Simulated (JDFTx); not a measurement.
# SbAs: geometry relaxation (part 1 of 3)

The run: geometry relaxation of SbAs (R3m, 2 atoms in the cell). Method and program: Kohn-Sham DFT of a periodic cell, r2SCAN, SG15-PBE-1.2, no spin polarisation (JDFTx 1.7.0 (patched build)).

The structure derives from a Materials Project entry.

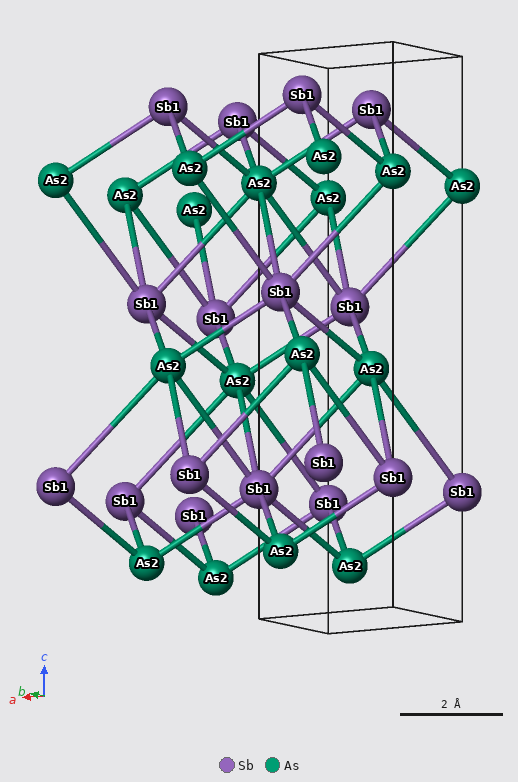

The starting structure (ball-and-stick view of the cell 3 times as large as that of the calculation, set on its symmetry axes, repeated 2 × 2 × 1, seen at an oblique angle; atoms are numbered from 1 in the order of the input). Near neighbours in the crystal (not all of them lie inside the picture): Sb has 6 As at 2.73 to 3.30 Å; As has 6 Sb at 2.73 to 3.30 Å.

### The input
```
lattice \
    3.8412729801    -3.8412729801     0.0000000000 \
    2.2177599891     2.2177599891    -4.4355199781 \
    7.0233453433     7.0233453433     7.0233453433
coords-type Lattice
ion Sb     0.7709015900     0.7709015900     0.7709015900 1
ion As     0.2291004100     0.2291004100     0.2291004100 1

ion-species pseudo/Sb.upf
ion-species pseudo/As.upf
elec-cutoff 40 320
elec-ex-corr mgga-x-r2scan mgga-c-r2scan
kpoint-folding 4 4 4
elec-smearing Fermi 0.0018374661
elec-n-bands 16
electronic-SCF nIterations 100 energyDiffThreshold 1e-09
electronic-minimize nIterations 30 energyDiffThreshold 1e-7
forces-output-coords Cartesian
lattice-minimize nIterations 40 energyDiffThreshold 1e-6

dump-name run.$VAR
dump End Ecomponents EigStats BandEigs Kpoints Forces Stress ElecDensity KEdensity
```

Hardware: 1 thread of AMD EPYC (Zen 4), 16 GiB of memory available, shared host.

Launch command:
```bash
jdftx -c 1 -i SbAs.in -o SbAs.out
```

### What the program printed
```
*************** JDFTx 1.7.0 (patched build) ***************

Input parsed successfully to the following command list (including defaults):
[... the input with its defaults ...]

---------- Setting up symmetries ----------

Non-trivial transmission matrix:
[   1   0   0  ]
[  -1   1   0  ]
[   0  -1   1  ]
with reduced lattice vectors:
[      7.682546     -3.841273      0.000000  ]
[      0.000000      6.653280     -4.435520  ]
[      0.000000      0.000000      7.023345  ]

Found 12 point-group symmetries of the bravais lattice
Found 6 space-group symmetries with basis
Applied RMS atom displacement 0 bohrs to make symmetries exact.

---------- Initializing the Grid ----------
R =
[      3.84127     -3.84127            0  ]
[      2.21776      2.21776     -4.43552  ]
[      7.02335      7.02335      7.02335  ]
unit cell volume = 358.992
G =
[   0.817852   0.472187   0.298205  ]
[  -0.817852   0.472187   0.298205  ]
[ -8.65816e-18  -0.944374   0.298205  ]
Minimum fftbox size, Smin = [  68  68  68  ]
Chosen fftbox size, S = [  70  70  70  ]

---------- Initializing tighter grid for wavefunction operations ----------
R =
[      3.84127     -3.84127            0  ]
[      2.21776      2.21776     -4.43552  ]
[      7.02335      7.02335      7.02335  ]
unit cell volume = 358.992
G =
[   0.817852   0.472187   0.298205  ]
[  -0.817852   0.472187   0.298205  ]
[ -8.65816e-18  -0.944374   0.298205  ]
Minimum fftbox size, Smin = [  48  48  48  ]
Chosen fftbox size, S = [  48  48  48  ]

---------- Exchange Correlation functional ----------
Initialized LibXC exchange functional 'Re-regularized SCAN exchange by Furness et al'
Initialized LibXC correlation functional 'Re-regularized SCAN correlation by Furness et al'

---------- Setting up pseudopotentials ----------
Width of ionic core gaussian charges (only for fluid interactions / plotting) set to 0

Reading pseudopotential file 'pseudo/Sb.upf':
  'Sb' pseudopotential, 'PBE' functional
  Generated using ONCVPSP code by D. R. Hamann
  15 valence electrons, 0 orbitals, 6 projectors, 602 radial grid points, with lMax = 2
  Core radius for overlap checks: 2.77 bohrs.

Reading pseudopotential file 'pseudo/As.upf':
  'As' pseudopotential, 'PBE' functional
  Generated using ONCVPSP code by D. R. Hamann
  5 valence electrons, 0 orbitals, 6 projectors, 602 radial grid points, with lMax = 2
  Core radius for overlap checks: 2.53 bohrs.

Initialized 2 species with 2 total atoms.

Folded 1 k-points by 4x4x4 to 64 k-points.

---------- Setting up k-points, bands, fillings ----------
Adding inversion symmetry to k-mesh for non-inversion-symmetric unit cell.
Reduced to 13 k-points under symmetry.
Computing the number of bands and number of electrons
Calculating initial fillings.
nElectrons:  20.000000   nBands: 16   nStates: 13

----- Setting up reduced wavefunction bases (one per k-point) -----
average nbasis = 4339.141 , ideal nbasis = 4337.795

---------- Setting up ewald sum ----------
Optimum gaussian width for ewald sums = 2.580185 bohr.
Real space sum over 1331 unit cells with max indices [  5  5  5  ]
Reciprocal space sum over 2197 terms with max indices [  6  6  6  ]

---------- Allocating electronic variables ----------
Initializing wave functions:  (No orbitals for LCAO)  bandwidth-limited random numbers

--------- Lattice Minimization ---------

Setting the auxilliary hamiltonian equal to the subspace hamiltonian.

-------- Electronic minimization -----------
Will mix electronic and kinetic density at each iteration.
	FillingsUpdate:  mu: +0.846617850  nElectrons: 20.000000
	FillingsUpdate:  mu: +0.264283117  nElectrons: 20.000000
SCF: Cycle:  0   F: -66.436529109935691   dF: -1.963e+01   |Residual|: 4.451e+00   |deigs|: 1.516e+00
	FillingsUpdate:  mu: +0.100000000  nElectrons: 20.000000
SCF: Cycle:  1   F: -70.211817970034446   dF: -3.775e+00   |Residual|: 5.810e+00   |deigs|: 3.750e-01
	FillingsUpdate:  mu: +0.059482943  nElectrons: 20.000000
SCF: Cycle:  2   F: -65.952929067131990   dF: +4.259e+00   |Residual|: 9.560e+00   |deigs|: 4.742e-01
	FillingsUpdate:  mu: -2022.686298385  nElectrons: 20.000000
SCF: Cycle:  3   F: +292.137919240971314   dF: +3.581e+02   |Residual|: 1.105e+02   |deigs|: 1.186e+04
	FillingsUpdate:  mu: -3.874227241  nElectrons: 20.000000
SCF: Cycle:  4   F: +162.632877665238283   dF: -1.295e+02   |Residual|: 4.350e+01   |deigs|: 1.185e+04
	FillingsUpdate:  mu: -44.443822521  nElectrons: 20.000000
SCF: Cycle:  5   F: +284.126135504288470   dF: +1.215e+02   |Residual|: 7.959e+01   |deigs|: 9.609e+01
	FillingsUpdate:  mu: -34.595225012  nElectrons: 20.000000
SCF: Cycle:  6   F: +371.159828656303262   dF: +8.703e+01   |Residual|: 1.143e+02   |deigs|: 3.882e+01
	FillingsUpdate:  mu: +2.134746410  nElectrons: 20.000000
SCF: Cycle:  7   F: +191.427073738231115   dF: -1.797e+02   |Residual|: 7.441e+01   |deigs|: 5.998e+01
	FillingsUpdate:  mu: -167.041695718  nElectrons: 20.000000
SCF: Cycle:  8   F: +370.393871348606126   dF: +1.790e+02   |Residual|: 1.144e+02   |deigs|: 1.863e+02
	FillingsUpdate:  mu: +3.290687387  nElectrons: 20.000000
SCF: Cycle:  9   F: +101.592825305031525   dF: -2.688e+02   |Residual|: 5.060e+01   |deigs|: 1.908e+02
	FillingsUpdate:  mu: -18.592833479  nElectrons: 20.000000
SCF: Cycle: 10   F: +239.581240135758151   dF: +1.380e+02   |Residual|: 7.272e+01   |deigs|: 2.229e+01
	FillingsUpdate:  mu: +1.979605407  nElectrons: 20.000000
SCF: Cycle: 11   F: -30.621109831648543   dF: -2.702e+02   |Residual|: 4.317e+00   |deigs|: 2.696e+01
	FillingsUpdate:  mu: +0.317445036  nElectrons: 20.000000
SCF: Cycle: 12   F: -68.920492989790034   dF: -3.830e+01   |Residual|: 1.122e+00   |deigs|: 1.686e+00
	FillingsUpdate:  mu: +0.225700598  nElectrons: 20.000000
SCF: Cycle: 13   F: -74.094294779618622   dF: -5.174e+00   |Residual|: 3.992e+00   |deigs|: 3.900e-01
	FillingsUpdate:  mu: +0.215589469  nElectrons: 20.000000
SCF: Cycle: 14   F: -74.327049578531330   dF: -2.328e-01   |Residual|: 4.998e+00   |deigs|: 2.421e-02
	FillingsUpdate:  mu: +0.214367397  nElectrons: 20.000000
SCF: Cycle: 15   F: -74.243072932979544   dF: +8.398e-02   |Residual|: 5.417e+00   |deigs|: 6.283e-03
	FillingsUpdate:  mu: +0.214177422  nElectrons: 20.000000
SCF: Cycle: 16   F: -74.267734039389666   dF: -2.466e-02   |Residual|: 5.336e+00   |deigs|: 6.916e-03
	FillingsUpdate:  mu: +0.214395748  nElectrons: 20.000000
SCF: Cycle: 17   F: -74.306876298586175   dF: -3.914e-02   |Residual|: 5.262e+00   |deigs|: 4.762e-03
	FillingsUpdate:  mu: +0.215170879  nElectrons: 20.000000
SCF: Cycle: 18   F: -74.400093264145056   dF: -9.322e-02   |Residual|: 5.113e+00   |deigs|: 9.507e-03
	FillingsUpdate:  mu: +0.219662912  nElectrons: 20.000000
SCF: Cycle: 19   F: -74.594526836314301   dF: -1.944e-01   |Residual|: 4.911e+00   |deigs|: 2.020e-02
	FillingsUpdate:  mu: +0.231793119  nElectrons: 20.000000
SCF: Cycle: 20   F: -74.914164623611669   dF: -3.196e-01   |Residual|: 4.486e+00   |deigs|: 3.536e-02
	FillingsUpdate:  mu: +0.262221257  nElectrons: 20.000000
SCF: Cycle: 21   F: -75.593208376216211   dF: -6.790e-01   |Residual|: 3.544e+00   |deigs|: 8.766e-02
	FillingsUpdate:  mu: +0.308220783  nElectrons: 20.000000
SCF: Cycle: 22   F: -76.099365966570318   dF: -5.062e-01   |Residual|: 2.859e+00   |deigs|: 1.056e-01
	FillingsUpdate:  mu: +0.353371595  nElectrons: 20.000000
SCF: Cycle: 23   F: -76.511435968758718   dF: -4.121e-01   |Residual|: 4.415e-01   |deigs|: 1.660e-01
	FillingsUpdate:  mu: +0.349714110  nElectrons: 20.000000
SCF: Cycle: 24   F: -76.531640930357554   dF: -2.020e-02   |Residual|: 1.792e-01   |deigs|: 2.595e-02
	FillingsUpdate:  mu: +0.348768750  nElectrons: 20.000000
SCF: Cycle: 25   F: -76.534380412530865   dF: -2.739e-03   |Residual|: 4.837e-02   |deigs|: 2.050e-03
	FillingsUpdate:  mu: +0.347138044  nElectrons: 20.000000
SCF: Cycle: 26   F: -76.534545792586840   dF: -1.654e-04   |Residual|: 1.514e-02   |deigs|: 3.544e-03
	FillingsUpdate:  mu: +0.346662330  nElectrons: 20.000000
SCF: Cycle: 27   F: -76.534620878151230   dF: -7.509e-05   |Residual|: 5.944e-03   |deigs|: 7.164e-04
	FillingsUpdate:  mu: +0.346410395  nElectrons: 20.000000
SCF: Cycle: 28   F: -76.534630187761110   dF: -9.310e-06   |Residual|: 1.996e-03   |deigs|: 4.419e-04
	FillingsUpdate:  mu: +0.346441949  nElectrons: 20.000000
SCF: Cycle: 29   F: -76.534631599058073   dF: -1.411e-06   |Residual|: 1.227e-03   |deigs|: 1.064e-04
	FillingsUpdate:  mu: +0.346447370  nElectrons: 20.000000
SCF: Cycle: 30   F: -76.534632123984323   dF: -5.249e-07   |Residual|: 5.763e-04   |deigs|: 9.703e-05
	FillingsUpdate:  mu: +0.346454253  nElectrons: 20.000000
SCF: Cycle: 31   F: -76.534632180418868   dF: -5.643e-08   |Residual|: 1.501e-04   |deigs|: 2.764e-05
	FillingsUpdate:  mu: +0.346455202  nElectrons: 20.000000
SCF: Cycle: 32   F: -76.534632196492339   dF: -1.607e-08   |Residual|: 6.447e-05   |deigs|: 1.327e-05
	FillingsUpdate:  mu: +0.346456106  nElectrons: 20.000000
SCF: Cycle: 33   F: -76.534632200113933   dF: -3.622e-09   |Residual|: 2.185e-05   |deigs|: 9.926e-06
	FillingsUpdate:  mu: +0.346457099  nElectrons: 20.000000
SCF: Cycle: 34   F: -76.534632201440900   dF: -1.327e-09   |Residual|: 1.401e-05   |deigs|: 7.535e-06
	FillingsUpdate:  mu: +0.346457258  nElectrons: 20.000000
SCF: Cycle: 35   F: -76.534632202028206   dF: -5.873e-10   |Residual|: 4.511e-06   |deigs|: 7.185e-06
	FillingsUpdate:  mu: +0.346457193  nElectrons: 20.000000
SCF: Cycle: 36   F: -76.534632202160665   dF: -1.325e-10   |Residual|: 2.009e-06   |deigs|: 7.302e-06
SCF: Converged (|Delta E|<1.000000e-09 for 2 iters).

Setting wave functions to eigenvectors of Hamiltonian
# Lattice vectors:
R =
[      3.84127     -3.84127            0  ]
[      2.21776      2.21776     -4.43552  ]
[      7.02335      7.02335      7.02335  ]
unit cell volume = 358.992

# Strain tensor in Cartesian coordinates:
[            0            0            0  ]
[            0            0            0  ]
[            0            0            0  ]

# Stress tensor in Cartesian coordinates [Eh/a0^3]:
[ -4.44399e-06            0            0  ]
[            0 -4.44399e-06            0  ]
[            0            0  6.32244e-05  ]

# Ionic positions in lattice coordinates:
ion Sb   0.770901590000000   0.770901590000000   0.770901590000000 1
ion As   0.229100410000000   0.229100410000000   0.229100410000000 1

# Forces in Cartesian coordinates:
force Sb   0.000000000000000  -0.000000000000000   0.006581434991450 1
force As  -0.000000000000000  -0.000000000000000  -0.006585910489456 1

# Energy components:
   Eewald =      -57.6121547235179463
       EH =       16.5434264980021126
     Eloc =      -46.8474388475737342
      Enl =      -13.8679978025937896
      Exc =       -9.1811932485524625
       KE =       34.4308406719393005
-------------------------------------
     Etot =      -76.5345174522965124
       TS =        0.0001147498641513
-------------------------------------
        F =      -76.5346322021606653

LatticeMinimize: Iter:   0  F: -76.534632202160665  |grad|_K:  9.848e-03

-------- Electronic minimization -----------
Will mix electronic and kinetic density at each iteration.
	FillingsUpdate:  mu: +0.346457193  nElectrons: 20.000000
	FillingsUpdate:  mu: +0.347219747  nElectrons: 20.000000
SCF: Cycle:  0   F: -76.533809799907871   dF: -2.689e-03   |Residual|: 6.358e-02   |deigs|: 2.363e-04
	FillingsUpdate:  mu: +0.346796243  nElectrons: 20.000000
SCF: Cycle:  1   F: -76.534653695127417   dF: -8.439e-04   |Residual|: 2.393e-02   |deigs|: 5.441e-04
	FillingsUpdate:  mu: +0.346690417  nElectrons: 20.000000
SCF: Cycle:  2   F: -76.534719447973472   dF: -6.575e-05   |Residual|: 6.700e-03   |deigs|: 2.517e-04
	FillingsUpdate:  mu: +0.346759692  nElectrons: 20.000000
SCF: Cycle:  3   F: -76.534721560562545   dF: -2.113e-06   |Residual|: 2.342e-03   |deigs|: 7.558e-05
	FillingsUpdate:  mu: +0.346750184  nElectrons: 20.000000
SCF: Cycle:  4   F: -76.534721763204402   dF: -2.026e-07   |Residual|: 1.032e-03   |deigs|: 3.282e-05
	FillingsUpdate:  mu: +0.346765217  nElectrons: 20.000000
SCF: Cycle:  5   F: -76.534722219767147   dF: -4.566e-07   |Residual|: 2.682e-04   |deigs|: 1.462e-05
	FillingsUpdate:  mu: +0.346767734  nElectrons: 20.000000
SCF: Cycle:  6   F: -76.534722258471319   dF: -3.870e-08   |Residual|: 1.323e-04   |deigs|: 4.827e-06
	FillingsUpdate:  mu: +0.346766357  nElectrons: 20.000000
SCF: Cycle:  7   F: -76.534722267739838   dF: -9.269e-09   |Residual|: 3.958e-05   |deigs|: 4.620e-06
	FillingsUpdate:  mu: +0.346765392  nElectrons: 20.000000
SCF: Cycle:  8   F: -76.534722268836447   dF: -1.097e-09   |Residual|: 2.041e-05   |deigs|: 1.107e-06
	FillingsUpdate:  mu: +0.346765093  nElectrons: 20.000000
SCF: Cycle:  9   F: -76.534722269217141   dF: -3.807e-10   |Residual|: 8.652e-06   |deigs|: 5.101e-07
	FillingsUpdate:  mu: +0.346764972  nElectrons: 20.000000
SCF: Cycle: 10   F: -76.534722269313846   dF: -9.670e-11   |Residual|: 4.326e-06   |deigs|: 3.272e-07
SCF: Converged (|Delta E|<1.000000e-09 for 2 iters).

Setting wave functions to eigenvectors of Hamiltonian
# Lattice vectors:
R =
[      3.84139     -3.84139            0  ]
[      2.21783      2.21783     -4.43566  ]
[      7.02019      7.02019      7.02019  ]
unit cell volume = 358.854

# Strain tensor in Cartesian coordinates:
[  3.15841e-05            0            0  ]
[            0  3.15841e-05            0  ]
[            0            0 -0.000449345  ]

# Stress tensor in Cartesian coordinates [Eh/a0^3]:
[ -7.93171e-06            0            0  ]
[            0 -7.93171e-06            0  ]
[            0            0  5.64557e-05  ]

# Ionic positions in lattice coordinates:
ion Sb   0.771214056135846   0.771214056135846   0.771214056135853 1
ion As   0.228787943864154   0.228787943864154   0.228787943864147 1

# Forces in Cartesian coordinates:
force Sb  -0.000000000000000   0.000000000000000   0.005597360944233 1
force As   0.000000000000000   0.000000000000000  -0.005610093058430 1
```
